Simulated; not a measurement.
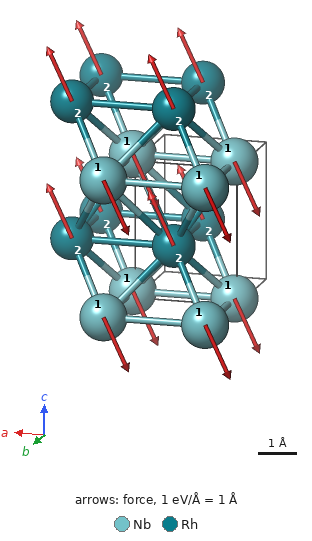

Starting geometry of a crystal of NbRh (set up in P1) with the computed forces as red arrows. Style: ball-and-stick. Shown: the cell of the calculation, repeated 2 × 2 × 2 with one cell outlined, from a free direction.

Case: atoms shaken by about 0.15 Å, then relaxed with the cell, LAPW in place of PAW files.

Method: DFT, r2SCAN, all-electron LAPW, scalar-relativistic.

Input file:
```yaml
crystal:
  lattice:
    - [2.842, 0.0, 0.0]
    - [0.0, 2.842, 0.0]
    - [0.0, 0.0, 3.809]
  atoms:
    - { symbol: Nb, position: [0.03221557, -0.0250067, 0.04361843] }
    - { symbol: Rh, position: [0.48085899, 0.48822124, 0.50176765] }
kpoints:
  mp_grid: { grid: [8, 8, 6] }
scf:
  occupations: { method: fermi_dirac, width: 0.05 }
hamiltonian:
  xc: r2scan
  pseudopotentials: { kind: all_electron, lapw: { basis_error: 0.001 } }
output:
  forces: true
  stress: true
relax:
  f_tol: 0.01
  max_steps: 80
  cell: {}
```

Launched with:
```bash
dft run input.yaml --threads 1 --pin off --max-ram 2048MiB --backend cpu --events-out ev --progress --plain --runs-dir out
```

### What follows when this structure is relaxed?

It isn't relaxed: the largest force vector, on Nb atoms, is 1.64 eV/Å. The atoms end up moving mostly along the starting forces (cosine between the two patterns 0.97). The largest moves relative to the cell, 0.11 Å, are those of Nb1 and Rh2. Nb1 goes roughly along [−3 1 −3]. By element the largest moves are Nb 0.11 Å, Rh 0.11 Å. Cell: a = b 2.842 → 2.859 Å (+0.6 %), c 3.809 → 3.825 Å (+0.4 %). Volume +1.6 %. Some distances before and after: Nb1–Rh2 2.566 → 2.783 Å, Nb1–Rh2 (another image) 2.974 → 2.783 Å, Nb1–Rh2 (another image) 2.607 → 2.783 Å, Nb1–Rh2 (another image) 2.937 → 2.783 Å. The space group (tolerance 0.01 Å) goes from P1 (No. 1) to P4/mmm (No. 123). The energy falls by 86.6 meV per atom in 5 accepted moves (6 points after the start). Largest force component: 1.4 eV/Å at the start, 0.00014 eV/Å at the end. The pressure goes from 7.67 to 0.00 GPa. The SCF was repeated once at an unchanged geometry on a basis and grid sized afresh for the cell, which shifted the energy by less than 0.05 meV per atom at most.

Timing: the run behind this (2 atoms in its input) needed 10 min of wall time on one thread of AMD EPYC 7R43 (Zen 3). The host was shared with other jobs. The program was a development build.
